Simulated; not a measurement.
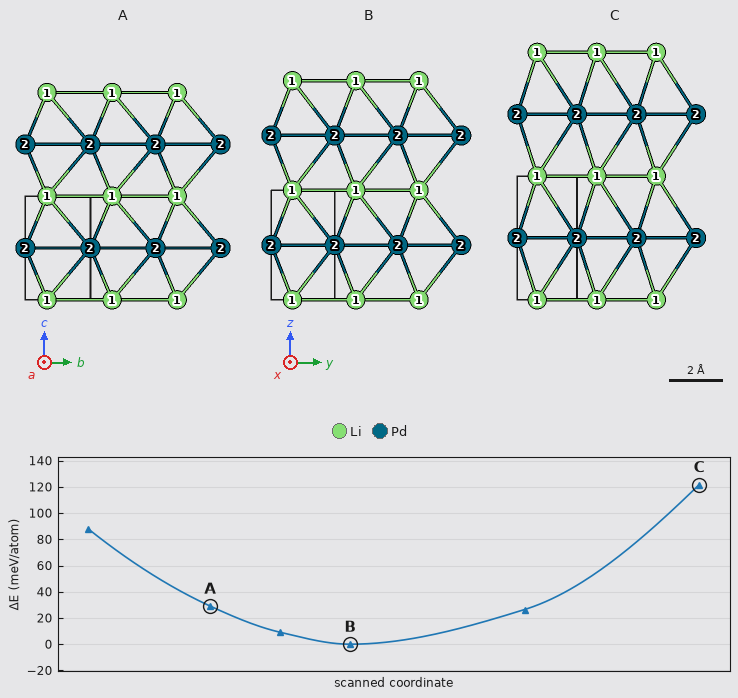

A scan of solid LiPd (P-6m2) along one coordinate. x, y and z are the Cartesian axes of the input. A ball-and-stick model of the cell of the calculation, repeated 2 × 3 × 2 with one cell outlined, seen along the a axis.

Computed with an electronic-structure code, DFT PBEsol, scalar-relativistic, plane waves, PAW. Settings: plane-wave cutoff 420 eV; k-point mesh 21 × 21 × 14; occupations gaussian; smearing width 0.15 eV; no spin polarisation. Energies (free energies at the smearing named) are counted from the cell as listed in its source, which wasn't relaxed.

**What is being scanned?**

The ratio of the cell's length along z to its lengths across, counted as 1 for the reference, is changed at fixed volume (a c/a path), with the atoms kept at their fractional coordinates. In the frames the relative ratio is 0.92 (A), 1.00 (B), 1.20 (C). Of the computed points the lowest is at the relative ratio 1.00, 0.0 meV/atom. At the ends of the scan the energy is 88.1 meV/atom (0.85) and 121.8 meV/atom (1.20). The unrelaxed reference is under a pressure of −1.9 GPa. The distortion keeps the space group P-6m2. At the relative ratio 1.20 the cell of the drawing goes a 2.767 → 2.604 Å, b 2.767 → 2.604 Å, c 4.149 → 4.685 Å.

Run times: 6 of the runs behind this (PBEsol single point; inputs of 2 atoms) needed 12 to 15 s of wall time each (median 13 s), on one thread (processor not recorded). The program was a development build.
